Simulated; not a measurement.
Start from this file.

```
CELL_PARAMETERS angstrom
4.07369 0.00000 0.00000
-2.03685 3.52792 0.00000
0.00000 0.00000 10.97847
ATOMIC_POSITIONS crystal
Ge 0.66667 0.33333 0.03787
Ge 0.33333 0.66667 0.73490
Ge 0.00000 0.00000 0.34084
Ge 0.66667 0.33333 0.26510
Ge 0.33333 0.66667 0.96213
Ge 0.00000 0.00000 0.65916
```

Give a crystallographic description of this input.

The element is germanium. It is primitive hexagonal, space group P-3m1 (No. 164). The cell holds six atoms. Ge takes three kinds of site: 2d with four Ge in a tetrahedral arrangement at 2.49 Å; 2d with four Ge in a tetrahedral arrangement at 2.49 Å; 2c with three Ge in a trigonal pyramidal arrangement at 2.49 Å. The contacts within bonding distance build Ge layers parallel to (001).

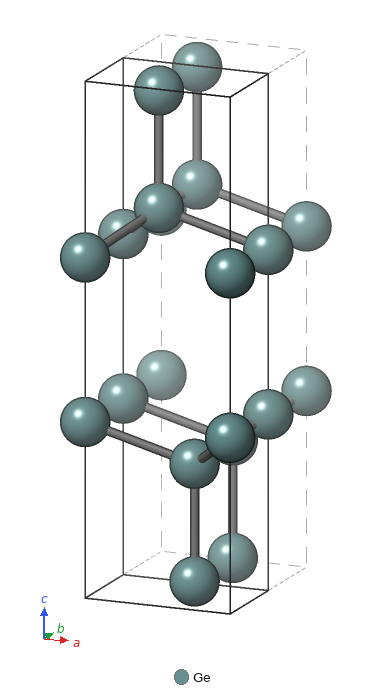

This ball-and-stick model is shown slightly off an axis. The structure is repeated 1×2×1 times; solid lines mark one conventional unit cell.

Starting structure: a measured structure from the Crystallography Open Database. The crystal was then opened or pressed together across a cut. The program was used for an electronic-structure calculation on it.

Timing: the PBE single point behind this (6 atoms in its input) took 1.8 min of wall time on 2 threads of Intel Xeon at 2.5 GHz (Skylake/Cascade Lake), with a peak memory of 1.1 GiB. The host was shared, so the time is rough. The program was a development build.
